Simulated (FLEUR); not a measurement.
**Energy of Cs along an even scaling of the cell**

System: Cs (Fm-3m, 1 atom in the cell).
Method: Kohn-Sham DFT of a periodic cell, PBE, all-electron, no spin polarisation (FLEUR MaX-R8.1 (later development tree)).

The 7 runs differ only in the geometry, by an even scaling of the cell at fixed fractional positions. The structure derives from a Materials Project entry.

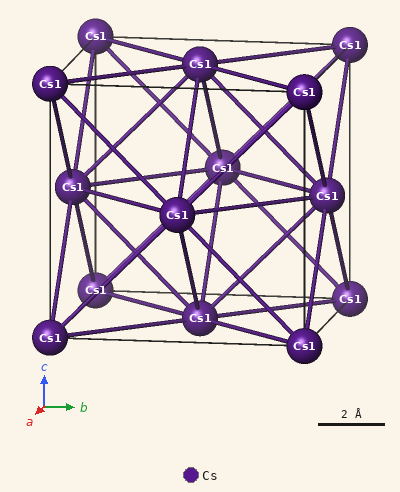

Figure 1. The structure of run 4 (ball-and-stick view of the cell 4 times as large as that of the calculation, set on its symmetry axes, seen slightly off an axis; atoms are numbered from 1 in the order of the input).

**Input of run 4**
```
<?xml version="1.0" encoding="UTF-8" standalone="no"?>
<fleurInput fleurInputVersion="0.39">
   <comment>
      Cs                                                                                                  
   </comment>
   <calculationSetup>
      <cutoffs Kmax="4.1" Gmax="12.7" GmaxXC="12.7" numbands="0"/>
      <scfLoop itmax="60" minDistance="0.00001" maxIterBroyd="15" imix="Anderson" alpha="0.05" precondParam="0.0" spinf="2.0" sdNocoIR="T"/>
      <coreElectrons ctail="T" frcor="F" kcrel="0" coretail_lmax="0"/>
      <xcFunctional name="pbe" relativisticCorrections="F"/>
      <magnetism jspins="1"/>
      <soc l_soc="F" theta="0.0" phi="0.0" spav="F"/>
      <expertModes spex="0" secvar="F"/>
      <geometryOptimization l_f="T" forcealpha="1.0" forcemix="BFGS" epsdisp="0.0005" epsforce="0.0002"/>
      <ldaU l_linMix="F" mixParam="0.05" spinf="1.0"/>
   </calculationSetup>
   <cell>
      <bzIntegration valenceElectrons="19.0" mode="hist" fermiSmearingEnergy="0.00183747">
         <kPointListSelection listName="default-1"/>
         <!-- k-points included here -->
         <xi:include xmlns:xi="http://www.w3.org/2001/XInclude" href="kpts.xml"> </xi:include>
      </bzIntegration>
      <!-- symmetry operations included here -->
      <xi:include xmlns:xi="http://www.w3.org/2001/XInclude" href="sym.xml"> </xi:include>
      <bulkLattice scale="1.0">
         <bravaisMatrix>
            <row-1>    0.0000000000000000     7.4612731965698726     7.4612731965698726</row-1>
            <row-2>    7.4612731965698726     0.0000000000000000     7.4612731965698726</row-2>
            <row-3>    7.4612731965698726     7.4612731965698726     0.0000000000000000</row-3>
         </bravaisMatrix>
      </bulkLattice>
   </cell>
   <atomSpecies>
      <species name="Cesium (Cs)" element="Cs" atomicNumber="55">
         <mtSphere radius="2.66" gridPoints="879" logIncrement="0.015"/>
         <atomicCutoffs lmax="11" lnonsphr="8"/>
         <electronConfig flipSpins="F">
            <coreConfig>(1s1/2) (2s1/2) (2p1/2) (2p3/2) (3s1/2) (3p1/2) (3p3/2) (4s1/2) (3d3/2) (3d5/2) (4p1/2) (4p3/2)</coreConfig>
            <valenceConfig>(5s1/2) (4d3/2) (4d5/2) (5p1/2) (5p3/2) (6s1/2)</valenceConfig>
            <stateOccupation state="(6s1/2)" spinUp="0.500000" spinDown="0.500000"/>
         </electronConfig>
         <energyParameters s="6" p="5" d="4" f="4"/>
         <lo type="SCLO" l="0" n="5" eDeriv="0"/>
         <lo type="HELO" l="1" n="6" eDeriv="0"/>
         <lo type="HELO" l="1" n="6" eDeriv="1"/>
         <lo type="HELO" l="2" n="5" eDeriv="0"/>
         <lo type="HELO" l="2" n="5" eDeriv="1"/>
         <lo type="SCLO" l="3" n="4" eDeriv="2"/>
      </species>
   </atomSpecies>
   <atomGroups>
      <atomGroup species="Cesium (Cs)">
         <relPos label="                   1">.0000000000 .0000000000 .0000000000</relPos>
         <force calculate="T" relaxXYZ="TTT"/>
      </atomGroup>
   </atomGroups>
   <output dos="F" band="F" slice="F">
      <checks vchk="F" cdinf="F"/>
      <bandDOS minEnergy="-.5*Htr" maxEnergy="0.5*Htr" sigma="0.015" storeEVData="T"/>
      <vacuumDOS vacdos="F" integ="F" star="F" nstars="0" locx1="0.0" locy1="0.0" locx2="0.0" locy2="0.0" nstm="0" tworkf="0.0"/>
      <unfoldingBand unfoldBand="F" supercellX="1" supercellY="1" supercellZ="1"/>
      <plotting iplot="0" polar="F">
         <plot TwoD="T" vec1="  1.0  0.0  0.0" vec2="  0.0  1.0  0.0" vec3="  0.0  0.0  1.0" zero="  0.0  0.0  0.0" file="plot"/>
      </plotting>
      <chargeDensitySlicing numkpt="0" minEigenval="0.0" maxEigenval="0.0" nnne="0" pallst="F"/>
      <specialOutput eonly="F"/>
      <moessbauerParams electricFieldGradient="T" isomerShift="T" coreHyperfine="T" valenceHyperfine="T"/>
      <magneticCircularDichroism mcd="F" energyLo="-10.0" energyUp="0.0"/>
   </output>
  <!-- We include the file relax.xml here to enable relaxations (see documentation) -->
  <xi:include xmlns:xi="http://www.w3.org/2001/XInclude" href="relax.xml"> <xi:fallback/> </xi:include>
</fleurInput>
```

Command:
```bash
inpgen -f crystal.txt -profile fastHighL; fleur_MPI
```

Run 3 has the same physical settings and fractional positions; its lattice vectors (Å) are:
```
   0.000000    3.921836    3.921836
   3.921836    0.000000    3.921836
   3.921836    3.921836    0.000000
```

**Results, with one run withheld**

```tsv
run	volume per atom (Å³)	free energy per atom, from the lowest run given (meV)
1	115.718	0.46
2	118.180	0.00
3	120.642	?
4	123.104	0.92
5	125.566	2.21
6	128.028	3.95
7	130.490	6.14
```

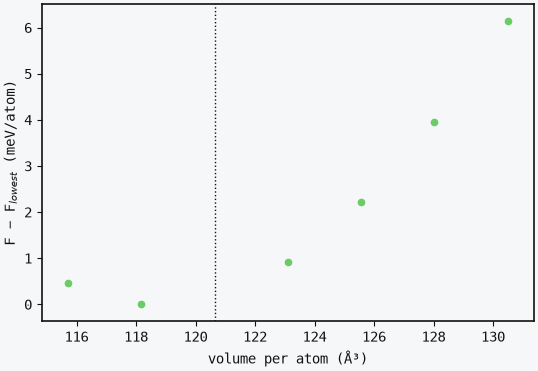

Figure 2. Free energy per atom of the runs given; the dotted line marks run 3.

What should run 3 give?

A cubic polynomial in V^(−2/3) (the Birch–Murnaghan form), fitted to the 6 runs given, misses them by at most 0.01 meV per atom. With x = V^(−2/3) − 0.04036 Å⁻², it reads F = 1.0221 − 1994.3 x + 9.6151e+05 x² − 3.3637e+06 x³ (meV per atom). At run 3 it gives 0.17 meV per atom, and the run itself gives 0.18. The fit has its minimum at 118.701 Å³ per atom, where V d²F/dV² gives 1.96 GPa: the bulk modulus at this level, since symmetry fixes the shape and the positions.

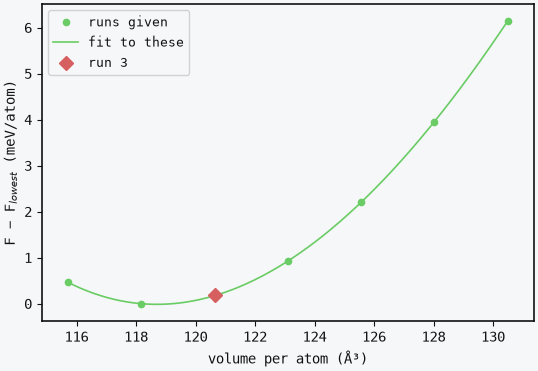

Figure 3. The fit and the withheld run.

**Output (run 3)**
```
Welcome to FLEUR        (www.flapw.de)
      MaX-Release 8.1          (www.max-centre.eu)

 ========== k-point set info ==========
 Selected k-point list: default-1
 k-point list type: mesh
 6 x 6 x 6
 Number of k points: 16

 ------------Calculation Setup---------------------------
 Number of MPI-tasks      :            1
 Number of PE/node        :            1
 Number of OMP-threads    :            1
 Most efficient MPI parallelization for:
           1           2           4           8          16
 Additional eigenvalue parallelization possible
 Number of basis functions:         1002
 Approximate size of matrices (H+S) per k-point:         0.015 GB
 --------------------------------------------------------

 Iteration:     1   Distance:       1.60964371 me/bohr^3

 Iteration:     2   Distance:       1.50708437 me/bohr^3

 Iteration:     3   Distance:       0.42212516 me/bohr^3

 Iteration:     4   Distance:       0.24279780 me/bohr^3

 Iteration:     5   Distance:       0.08422694 me/bohr^3

 Iteration:     6   Distance:       0.01802144 me/bohr^3

 Iteration:     7   Distance:       0.01242182 me/bohr^3

 Iteration:     8   Distance:       0.00240938 me/bohr^3

 Iteration:     9   Distance:       0.00139829 me/bohr^3

 Iteration:    10   Distance:       0.00024685 me/bohr^3

 Iteration:    11   Distance:       0.00002297 me/bohr^3

 Iteration:    12   Distance:       0.00002256 me/bohr^3

 Iteration:    13   Distance:       0.00000183 me/bohr^3

 ********************************************************************
 Run finished successfully
 Stop message:
   all done
 ********************************************************************
```

Wall times: PBE equation of state (6 runs), 49 to 63 s each; PBE single point, 68 s. They ran on one thread of Intel Xeon Platinum 8488C (Sapphire Rapids). Each time covers all that its run computed. The hosts were shared with other jobs, which can slow a run.
